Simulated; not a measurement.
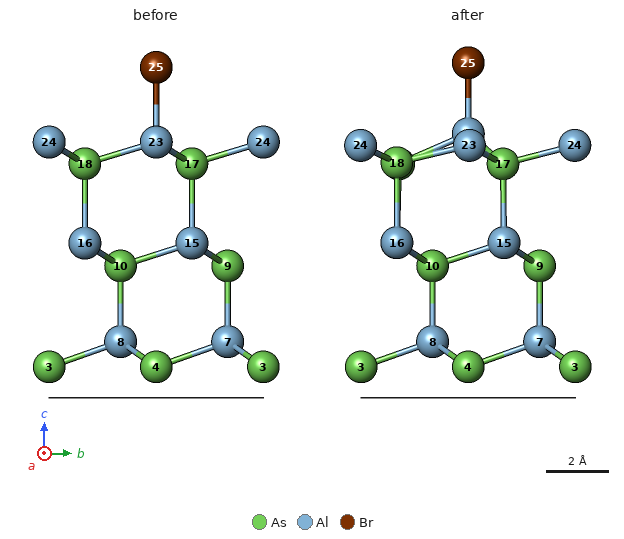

The structure of a slab of composition Al12As12Br (cut from the F-43m phase) before (left) and after (right) a constrained relaxation, at one scale.

A ball-and-stick model of the cell of the calculation, outlined in the plane, without the vacuum (origin shifted), seen along the a axis.

Case: Br put at a top Al site. The slab is the (1 1 1) face of AlAs with Br on it. 12 atoms are held fixed.

Method: DFT PBE+D3(BJ), scalar-relativistic, plane waves, PAW.

The input:
```yaml
crystal:
  lattice:
    - [8.0103882425, 0.0, 0.0]
    - [-4.0051941213, 6.9371997122, 0.0]
    - [0.0, 0.0, 26.3580114384]
  atoms:
    - { symbol: As, position: [0.5, 0.0, 0.3224825977] }
    - { symbol: As, position: [0.5, 0.5, 0.3224825977] }
    - { symbol: As, position: [0.0, 0.0, 0.3224825977] }
    - { symbol: As, position: [0.0, 0.5, 0.3224825977] }
    - { symbol: Al, position: [0.1666666667, 0.8333333333, 0.3534999918] }
    - { symbol: Al, position: [0.1666666667, 0.3333333333, 0.3534999918] }
    - { symbol: Al, position: [0.6666666667, 0.8333333333, 0.3534999918] }
    - { symbol: Al, position: [0.6666666667, 0.3333333333, 0.3534999918] }
    - { symbol: As, position: [0.6666666667, 0.8333333333, 0.4465521738] }
    - { symbol: As, position: [0.6666666667, 0.3333333333, 0.4465521738] }
    - { symbol: As, position: [0.1666666667, 0.8333333333, 0.4465521738] }
    - { symbol: As, position: [0.1666666667, 0.3333333333, 0.4465521738] }
    - { symbol: Al, position: [0.3333333333, 0.6666666667, 0.4746405762] }
    - { symbol: Al, position: [0.3333333333, 0.1666666667, 0.4746405762] }
    - { symbol: Al, position: [0.8333333333, 0.6666666667, 0.4746405762] }
    - { symbol: Al, position: [0.8333333333, 0.1666666667, 0.4746405762] }
    - { symbol: As, position: [0.8333333333, 0.6666666667, 0.5721628248] }
    - { symbol: As, position: [0.8333333333, 0.1666666667, 0.5721628248] }
    - { symbol: As, position: [0.3333333333, 0.6666666667, 0.5721628248] }
    - { symbol: As, position: [0.3333333333, 0.1666666667, 0.5721628248] }
    - { symbol: Al, position: [0.5, 0.5, 0.5987518789] }
    - { symbol: Al, position: [0.5, 0.0, 0.5987518789] }
    - { symbol: Al, position: [0.0, 0.5, 0.5987518789] }
    - { symbol: Al, position: [0.0, 0.0, 0.5987518789] }
    - { symbol: Br, position: [0.5, 0.5, 0.6905645714], spin: 1.0 }
basis:
  ecutwfc: 420
kpoints:
  mp_grid: { grid: [6, 6, 1] }
hamiltonian:
  xc: pbe
  dispersion: d3bj
scf:
  occupations: { method: gaussian, width: 0.05 }
output:
  forces: true
  eigenvalues: true
  populations: true
  write_density: true
  write_potential: true
  elf: true
  volumetric_format: npy
magnetization:
  spin_polarized: true
relax:
  adjacent_minimum: "off"
  f_tol: 0.03
  max_steps: 70
  constraints: [{ sites: [0, 1, 2, 3, 4, 5, 6, 7, 8, 9, 10, 11] }]
efield:
  axis: 3
  dipole_correction: true
  ramp_width: 0.04
```

Launched with:
```bash
dft run input.yaml --threads 4 --pin off --max-ram 10240MiB --backend cpu --events-out ev --progress --plain --runs-dir out
```

**Summarise the run.**

The energy falls by 0.169 eV per cell of the calculation in 3 accepted moves (4 points after the start). Largest force component left free by the constraints: 1.4 eV/Å at the start, 0.028 eV/Å at the end. 1 step only repeated the SCF at the same geometry. The largest move is that of Al21, 0.27 Å along the normal (+c). Largest moves by element: Al 0.27 Å, Br 0.15 Å, As 0.06 Å. The cell doesn't change. Among the contacts that change: Al21–Br25 2.420 → 2.297 Å, As17–Al21 2.416 → 2.453 Å, Al16–As18 2.570 → 2.590 Å, Al13–As19 2.570 → 2.552 Å. Among the angles between lasting bonds that change: Al15–As17–Al21 106.9° → 115.0°, As17–Al21–As19 112.0° → 105.1°, As17–Al21–Br25 106.9° → 113.5°. Cost: 5.9 min on 4 threads of AMD EPYC 9R45 96-Core Processor (Zen 5) (shared host), peak memory 4.9 GiB.

Limits of the set-up: the periodic images lie only 8.0 Å apart, so the values are limited by the cell's size.
